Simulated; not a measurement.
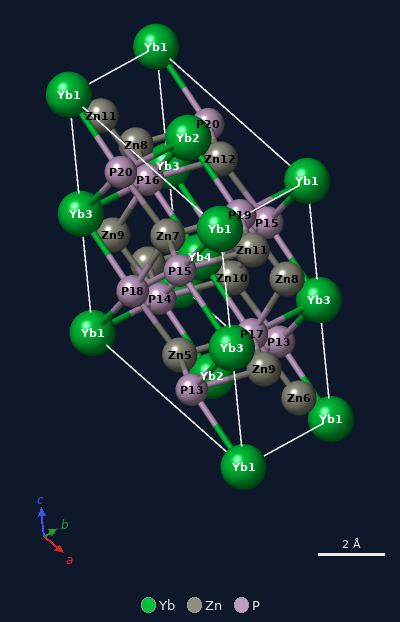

*The structure as given in the input (ball-and-stick view of the cell of the calculation, seen slightly off an axis; atoms are numbered from 1 in the order of the input). An atom can appear more than once, as a periodic image.*

Near neighbours in the periodic cell (some may lie outside the picture): Yb has 6 P at 2.89 Å; Zn has 4 P at 2.44 to 2.53 Å; P has 3 Yb at 2.89 Å and 4 Zn at 2.44 to 2.53 Å.

**YbZn$_{2}$P$_{2}$: single-point calculation**

- system: YbZn$_{2}$P$_{2}$ (P-3m1, 20 atoms in the cell)
- method: DFT PBE, scalar-relativistic, plane waves, PAW, no spin polarisation

The structure derives from an entry of the Crystallography Open Database. It belongs to a series of runs on one base structure; here: the perfect crystal in a cell of 20 atoms. Figures and captions count atoms from 1; the log counts them from 0 in places.

### Output
```
Engine: dft, x86_64-unknown-linux-gnu
Pseudopotentials: kind: paw
Pseudopotential: Yb, paw, valence charge 24, recommended cutoff 420 eV (normal), Yb.paw
Pseudopotential: Zn, paw, valence charge 12, recommended cutoff 420 eV (normal), Zn.paw
Pseudopotential: P, paw, valence charge 5, recommended cutoff 420 eV (normal), P.paw
Functional definition: PBE
  parameter kappa = 0.804
  parameter beta = 0.06672455060314922
  exchange = pbe_x(kappa = kappa, mu = beta*pi^2/3)
  correlation = pbe_c(beta = beta)
Crystal: 20 atoms, lattice volume = 376.193 Å³
Basis set: ecut = 420 eV, 7317 PW (Γ), exchange–correlation on 108×108×120 points (8 copies of the dense FFT grid, shifted against one another)
Bands: 140, of which v1, the nominal top of the filled ones, is band 116 counted from 1 (115 counted from 0)
Symmetry: 16 space group operations
Space group: P-3m1 (ITA 164), of the structure as read, at distance tolerance 7.2e-5 Å
k-points: 22 of 64
Non-local potential: Yb, projectors of the file, l = 0: 3, l = 1: 2, l = 2: 2, l = 3: 3
Non-local potential: Zn, projectors of the file, l = 0: 2, l = 1: 2, l = 2: 3, l = 3: 1
Non-local potential: P, projectors of the file, l = 0: 2, l = 1: 2, l = 2: 2
PAW form: soft (Blöchl's): semilocal exchange-correlation on the pseudo side does not see the compensation charge
PAW one-centre angular grid: Yb, 590 points (default); XC on 64 Gauss nodes
PAW one-centre angular grid: Zn, 590 points (default); XC on 64 Gauss nodes
PAW one-centre angular grid: P, 110 points (default); XC on 64 Gauss nodes
Initial density: superposition of atomic densities (neutral atoms: chi_scale 0, normalization atom), corrected by the library's trained network
Initial wavefunctions: pseudopotential atomic-orbital guess
Functional: x = pbe(κ = 0.804, μ = 0.2195149727645171), c = pbe(β = 0.06672455060314922)
SCF iter   1: F=—  HF=-87792.160994 eV  |F-HF|=—  |Δ(HF+E_count)|=         —  Δρ=8.25e-3  dr2=2.81e-1  ethr=1.77e-3  ⟨swp⟩=7.8  Hψ=14119  notcnv=0  defer=61
preconditioner: auto → LDOS  [metal: Δε(μ)=0.028 eV  Ē_g=9.683 eV  σ=0.050 eV  W_gap=0.29  n_scr=94 (ndim 8)  ℏωp=28.7 eV  f_vac=0.017  D(μ)=3.01/eV (n_scr^D=12)  β→1.0]
SCF iter   2: F=—  HF=-87792.304324 eV  |F-HF|=—  |Δ(HF+E_count)|=   1.43e-1  Δρ=2.63e-2  dr2=2.47e0  ethr=1.21e-4  ⟨swp⟩=3.0  Hψ=6346  notcnv=0  defer=402
SCF iter   3: F=—  HF=-87792.162279 eV  |F-HF|=—  |Δ(HF+E_count)|=   1.42e-1  Δρ=8.49e-3  dr2=2.38e-1  ethr=1.21e-4  ⟨swp⟩=3.0  Hψ=6060  notcnv=0  defer=402
SCF iter   4: F=—  HF=-87792.130793 eV  |F-HF|=—  |Δ(HF+E_count)|=   3.15e-2  Δρ=2.35e-3  dr2=2.14e-2  ethr=1.03e-4  ⟨swp⟩=2.0  Hψ=4246  notcnv=0  defer=209
SCF iter   5: F=—  HF=-87792.129281 eV  |F-HF|=—  |Δ(HF+E_count)|=   1.51e-3  Δρ=1.31e-3  dr2=6.43e-3  ethr=9.21e-6  ⟨swp⟩=1.6  Hψ=2883  notcnv=0  defer=209
SCF iter   6: F=—  HF=-87792.128703 eV  |F-HF|=—  |Δ(HF+E_count)|=   5.78e-4  Δρ=4.83e-4  dr2=9.85e-4  ethr=2.77e-6  ⟨swp⟩=2.0  Hψ=4574  notcnv=0  defer=209
SCF iter   7: F=—  HF=-87792.128623 eV  |F-HF|=—  |Δ(HF+E_count)|=   8.00e-5  Δρ=2.34e-4  dr2=2.06e-4  ethr=4.25e-7  ⟨swp⟩=1.7  Hψ=3055  notcnv=0  defer=209
SCF iter   8: F=—  HF=-87792.128612 eV  |F-HF|=—  |Δ(HF+E_count)|=   1.04e-5  Δρ=6.27e-5  dr2=1.47e-5  ethr=8.87e-8  ⟨swp⟩=2.0  Hψ=3470  notcnv=0  defer=209
SCF iter   9: F=—  HF=-87792.128664 eV  |F-HF|=—  |Δ(HF+E_count)|=   5.19e-5  Δρ=2.05e-5  dr2=1.65e-6  ethr=6.34e-9  ⟨swp⟩=2.0  Hψ=3849  notcnv=0  defer=209
SCF iter  10: F=-87792.128664 eV  HF=-87792.128664 eV  |F-HF|=1.65e-8  |Δ(HF+E_count)|=   1.47e-7  Δρ=2.27e-6  dr2=1.53e-8  ethr=4.31e-11  ⟨swp⟩=12.7  Hψ=21143  notcnv=0
SCF 1 converged in 10 iterations: F = -87792.128664 eV  dr2 = 1.53e-8
  greatest PAW one-centre occupation: 0.996 electrons in one spin orbital (limit 2), on the Yb atom at site 3 (counted from 0), in its partial waves of l = 0
```

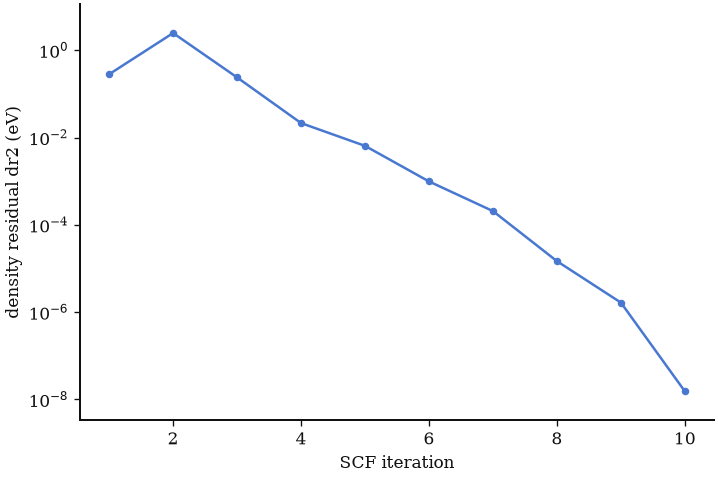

*Convergence of the self-consistent field: density residual dr2 against the SCF iteration.*

The residual comes down, with one marked jump up, by a factor of about 9, at step 2.

```
SCF converged after 10 iterations
Free energy (F): -87792.128664 eV
Harris-Foulkes:  -87792.128664 eV  (|F-HF|=1.65e-8)
Internal energy: -87792.124899 eV  (E = F + TS)
E sigma→0 (E₀):  -87792.126781 eV
Entropy (-TS):   -0.003766 eV (-0.188 meV/atom)
Fermi energy:    11.083665 eV
--- Per-component energies (eV) ---
  E_band       = 578.822207
  E_kinetic    = 3045.116558
  E_local      = -39799.699210  (includes V_loc(G=0)·N_el)
  E_nonlocal   = 7359.943397
  E_hartree    = 17223.475009
  E_xc         = -2256.731565
  E_vxc        = -1734.075291  (∫ρ·V_xc dr)
  E_paw        = -48576.502073  (= ΣΔE_a)
  E_vpaw       = -2739.436063  (= ΣTr[D̂ρ^β])
  E_aug_tail   = -0.002904  (compensation charges beyond the density's cutoff)
  E_ewald      = -24787.724110
  E_smearing   = -0.003766  (= −TS)
  E_closure    = 0.000000  (closes the sum)
  Σ components = -87792.128664   (vs F -87792.128664, Δ=0.00e0)
--- Forces (eV/Å), atoms counted from 1 ---
  atom   1  Yb     0.00000000     0.00000000     0.00000000
  atom   2  Yb     0.00000000     0.00000000     0.00000000
  atom   3  Yb    -0.00000000    -0.00000000     0.00000000
  atom   4  Yb    -0.00000000    -0.00000000     0.00000000
  atom   5  Zn     0.00000000    -0.01485989     0.00019386
  atom   6  Zn     0.00000000    -0.01485989     0.00019386
  atom   7  Zn     0.00000000    -0.01485989     0.00019386
  atom   8  Zn     0.00000000    -0.01485989     0.00019386
  atom   9  Zn    -0.00000000     0.01485989    -0.00019386
  atom  10  Zn    -0.00000000     0.01485989    -0.00019386
  atom  11  Zn    -0.00000000     0.01485989    -0.00019386
  atom  12  Zn    -0.00000000     0.01485989    -0.00019386
  atom  13  P      0.00000000    -0.01527459    -0.00623351
  atom  14  P      0.00000000    -0.01527459    -0.00623351
  atom  15  P      0.00000000    -0.01527459    -0.00623351
  atom  16  P      0.00000000    -0.01527459    -0.00623351
  atom  17  P     -0.00000000     0.01527459     0.00623351
  atom  18  P     -0.00000000     0.01527459     0.00623351
  atom  19  P     -0.00000000     0.01527459     0.00623351
  atom  20  P     -0.00000000     0.01527459     0.00623351
  max |Σ_I F_I| component: 1.39e-17 eV/Å
--- Stress (GPa, compression-positive) ---
        0.234103       0.000000      -0.000000
        0.000000      -0.317008       0.023710
       -0.000000       0.023710       0.037457
  P = ⅓ Tr σ = -0.0151 GPa (-0.151 kbar)
--- Band table (eV; the first three rows and the last of 22) ---
  k-point 0: bands = ["-40.3475", "-40.3456", "-40.3453", "-40.3447", "-12.8296", "-12.8243", "-12.8230", "-12.8151", "-12.8031", "-12.8011", "-12.7954", "-12.7634", "-12.7402", "-12.7389", "-12.7324", "-12.7114", "-1.3607", "-0.5299", "-0.4751", "-0.1901", "-0.0645", "-0.0516", "0.0779", "0.1334", "2.8569", "2.8775", "2.9269", "2.9595", "2.9740", "2.9742", "2.9927", "2.9970", "3.0193", "3.0373", "3.0417", "3.0636", "3.0680", "3.0680", "3.0828", "3.1138", "3.1284", "3.1502", "3.1522", "3.1590", "3.1925", "3.1929", "3.2103", "3.2180", "3.2197", "3.2252", "3.2396", "3.3243", "3.3246", "3.3498", "3.3591", "3.3842", "3.4090", "3.4228", "3.4281", "3.4463", "3.4935", "3.5119", "3.5994", "3.6374", "4.8892", "5.0956", "5.1423", "5.1580", "5.3792", "5.6873", "5.9774", "6.7733", "6.7844", "7.3131", "7.3758", "7.5286", "7.6417", "7.7890", "8.1290", "8.2418", "8.3760", "8.5211", "8.7435", "8.8440", "8.8626", "8.8904", "9.3750", "9.7669", "10.7323", "10.7639", "10.7648", "10.7662", "10.7807", "10.7852", "10.7965", "10.7993", "10.8002", "10.8010", "10.8087", "10.8090", "10.8135", "10.8138", "10.8201", "10.8201", "10.8299", "10.8336", "10.8398", "10.8418", "10.8446", "10.8553", "10.8581", "10.8621", "10.8627", "10.8871", "10.9029", "11.0111", "11.8018", "12.0352", "12.0481", "12.2564", "12.4486", "12.4797", "12.8149", "12.9984", "13.1275", "13.2994", "13.3784", "13.5871", "13.7860", "13.8026", "13.8936", "13.9831", "14.1931", "14.6306", "14.6572", "14.6634", "15.0441", "15.1592", "15.2681", "15.2764"]
  k-point 1: bands = ["-40.3464", "-40.3464", "-40.3458", "-40.3445", "-12.8122", "-12.8122", "-12.8080", "-12.8075", "-12.7986", "-12.7962", "-12.7899", "-12.7825", "-12.7825", "-12.7393", "-12.7251", "-12.7251", "-0.9723", "-0.9723", "-0.5756", "-0.1219", "-0.0302", "0.0238", "0.0238", "0.0690", "2.8862", "2.8862", "2.8975", "2.9180", "2.9768", "2.9768", "3.0111", "3.0111", "3.0408", "3.0412", "3.0481", "3.0481", "3.0528", "3.0637", "3.0647", "3.1137", "3.1245", "3.1280", "3.1420", "3.1420", "3.1796", "3.1796", "3.2043", "3.2192", "3.2289", "3.2428", "3.2683", "3.2683", "3.3322", "3.3322", "3.3424", "3.3671", "3.3832", "3.4329", "3.4329", "3.4823", "3.5306", "3.5306", "3.5810", "3.6320", "5.0140", "5.1374", "5.6499", "5.6499", "5.7314", "5.8538", "6.2732", "6.2732", "6.3712", "7.1066", "7.2364", "7.2364", "7.5262", "7.8719", "7.8719", "8.0013", "8.2744", "8.3660", "8.5085", "8.7016", "8.7016", "8.7229", "9.3764", "9.3764", "10.7495", "10.7678", "10.7678", "10.7680", "10.7776", "10.7895", "10.7923", "10.7923", "10.7959", "10.7994", "10.8134", "10.8134", "10.8150", "10.8172", "10.8223", "10.8223", "10.8265", "10.8324", "10.8324", "10.8348", "10.8403", "10.8489", "10.8489", "10.8506", "10.8531", "10.8645", "10.9099", "10.9099", "12.3172", "12.3172", "12.3287", "12.5481", "12.6091", "12.6109", "12.8844", "12.8844", "13.5460", "13.6836", "13.6836", "14.2277", "14.2551", "14.2551", "14.3144", "14.3144", "14.3971", "14.5693", "14.7880", "14.9366", "14.9453", "15.1378", "15.1378", "15.2939"]
  k-point 2: bands = ["-40.3479", "-40.3452", "-40.3452", "-40.3448", "-12.8411", "-12.8330", "-12.8330", "-12.8275", "-12.7995", "-12.7995", "-12.7966", "-12.7466", "-12.7368", "-12.7368", "-12.7171", "-12.7091", "-1.5035", "-0.3920", "-0.3920", "-0.1596", "-0.1031", "0.0222", "0.0830", "0.0830", "2.8781", "2.8781", "2.8834", "2.9064", "2.9632", "2.9743", "3.0254", "3.0293", "3.0305", "3.0305", "3.0637", "3.0667", "3.0667", "3.0827", "3.0827", "3.1219", "3.1352", "3.1662", "3.1662", "3.1697", "3.1981", "3.2062", "3.2062", "3.2349", "3.2349", "3.2421", "3.2582", "3.3190", "3.3481", "3.3481", "3.3554", "3.4048", "3.4177", "3.4296", "3.4344", "3.4344", "3.4485", "3.5570", "3.5644", "3.5644", "4.6610", "4.8809", "4.9610", "4.9610", "5.3306", "5.3306", "5.7316", "7.0501", "7.3116", "7.4909", "7.4909", "7.6508", "7.6508", "7.8593", "7.9971", "8.4561", "8.5851", "8.8240", "8.8240", "9.0191", "9.0191", "9.1687", "9.6706", "9.9039", "10.7412", "10.7412", "10.7531", "10.7712", "10.7805", "10.7874", "10.7894", "10.7894", "10.8051", "10.8085", "10.8089", "10.8089", "10.8095", "10.8138", "10.8243", "10.8243", "10.8367", "10.8378", "10.8378", "10.8500", "10.8500", "10.8571", "10.8607", "10.9006", "10.9006", "10.9237", "10.9359", "11.0819", "11.6167", "11.6167", "11.9016", "12.0038", "12.3703", "12.5175", "12.5175", "12.6713", "12.6713", "12.8338", "13.2490", "13.2490", "13.3385", "13.5960", "13.6048", "13.6548", "13.9671", "13.9849", "14.6573", "14.6573", "14.6987", "14.9896", "15.4760", "15.7317"]
  k-point 21: bands = ["-40.3482", "-40.3450", "-40.3449", "-40.3449", "-12.8427", "-12.8426", "-12.8426", "-12.8305", "-12.7992", "-12.7972", "-12.7972", "-12.7396", "-12.7396", "-12.7320", "-12.7110", "-12.7023", "-1.2539", "-0.5948", "-0.3807", "-0.2645", "-0.2645", "0.0716", "0.0716", "0.1549", "2.8781", "2.8849", "2.9033", "2.9363", "2.9691", "2.9948", "3.0005", "3.0005", "3.0317", "3.0317", "3.0387", "3.0729", "3.0739", "3.0739", "3.0917", "3.1020", "3.1020", "3.1575", "3.1575", "3.1753", "3.2119", "3.2155", "3.2192", "3.2362", "3.2362", "3.2410", "3.2573", "3.2573", "3.3456", "3.3491", "3.3525", "3.3525", "3.4335", "3.4340", "3.4340", "3.4410", "3.4420", "3.5710", "3.5714", "3.5714", "4.5843", "4.5843", "4.6970", "5.2838", "5.6901", "5.6901", "6.0150", "7.2652", "7.2652", "7.5183", "7.5342", "7.5342", "7.5855", "8.1195", "8.1195", "8.2952", "8.6417", "8.6417", "8.6935", "8.9794", "9.0822", "9.1402", "9.3230", "9.4020", "10.7031", "10.7403", "10.7674", "10.7674", "10.7862", "10.7894", "10.7894", "10.7979", "10.7979", "10.8008", "10.8024", "10.8038", "10.8038", "10.8102", "10.8182", "10.8182", "10.8193", "10.8298", "10.8448", "10.8448", "10.8547", "10.8599", "10.8599", "10.8631", "10.8965", "10.9168", "10.9366", "10.9452", "11.2944", "11.2944", "11.3115", "11.5869", "12.1964", "12.4436", "12.6542", "12.9514", "12.9515", "13.1645", "13.2325", "13.5731", "13.5731", "13.6283", "14.0420", "14.4228", "14.4725", "14.7507", "14.7507", "15.0975", "15.1102", "15.1102", "15.3022", "15.8458"]
```

This output came from the following input.

### Input
```yaml
crystal:
  lattice:
    - [4.0448896724, 2.9e-09, -6.63752543]
    - [4.0448896724, 2.9e-09, 6.63752543]
    - [-4.0448896674, -7.0059544265, 0.0]
  atoms:
    - { symbol: Yb, position: [1.0, 0.0, 0.0] }
    - { symbol: Yb, position: [0.5, 0.5, 0.0] }
    - { symbol: Yb, position: [1.0, 0.0, 0.5] }
    - { symbol: Yb, position: [0.5, 0.5, 0.5] }
    - { symbol: Zn, position: [0.5145636284, 0.1521030382, 0.1666666667] }
    - { symbol: Zn, position: [0.0145636284, 0.6521030382, 0.1666666667] }
    - { symbol: Zn, position: [0.5145636284, 0.1521030382, 0.6666666667] }
    - { symbol: Zn, position: [0.0145636284, 0.6521030382, 0.6666666667] }
    - { symbol: Zn, position: [0.9854363716, 0.3478969618, 0.3333333333] }
    - { symbol: Zn, position: [0.4854363716, 0.8478969618, 0.3333333333] }
    - { symbol: Zn, position: [0.9854363716, 0.3478969618, 0.8333333333] }
    - { symbol: Zn, position: [0.4854363716, 0.8478969618, 0.8333333333] }
    - { symbol: P, position: [0.705086569, 0.9615800976, 0.1666666667] }
    - { symbol: P, position: [0.205086569, 0.4615800976, 0.1666666667] }
    - { symbol: P, position: [0.705086569, 0.9615800976, 0.6666666667] }
    - { symbol: P, position: [0.205086569, 0.4615800976, 0.6666666667] }
    - { symbol: P, position: [0.794913431, 0.5384199024, 0.3333333333] }
    - { symbol: P, position: [0.294913431, 0.0384199024, 0.3333333333] }
    - { symbol: P, position: [0.794913431, 0.5384199024, 0.8333333333] }
    - { symbol: P, position: [0.294913431, 0.0384199024, 0.8333333333] }
basis:
  ecutwfc: 420
  xc_grid: 2
kpoints:
  mp_grid: { grid: [4, 4, 4], shift: [0.5, 0.5, 0.5] }
hamiltonian:
  xc: pbe
scf:
  occupations: { method: gaussian, width: 0.05 }
output:
  forces: true
  stress: true
  eigenvalues: true
```

Launch command:
```bash
dft run input.yaml --threads 8 --pin off --max-ram 14336MiB --backend cpu --events-out ev --progress --plain --runs-dir out
```

### Key numbers

```json
{"quantity": "outcome", "value": "converged"}
{"quantity": "space group (tolerance 0.01 Å)", "value": "P-3m1 (164)"}
{"quantity": "electrons treated", "value": "232"}
{"quantity": "free energy", "value": "−87792.1287 eV"}
{"quantity": "Fermi energy", "value": "11.084 eV"}
{"quantity": "gap on the k-point mesh", "value": "none (metallic)"}
{"quantity": "pressure", "value": "−0.02 GPa"}
{"quantity": "largest force (length of the vector)", "value": "0.016 eV/Å"}
{"quantity": "hardware", "value": "8 threads of AMD EPYC (Zen 3), 32 GiB of memory available, shared host"}
{"quantity": "wall time", "value": "12 s (CPU time 90 s)"}
{"quantity": "peak memory", "value": "2.8 GiB"}
```
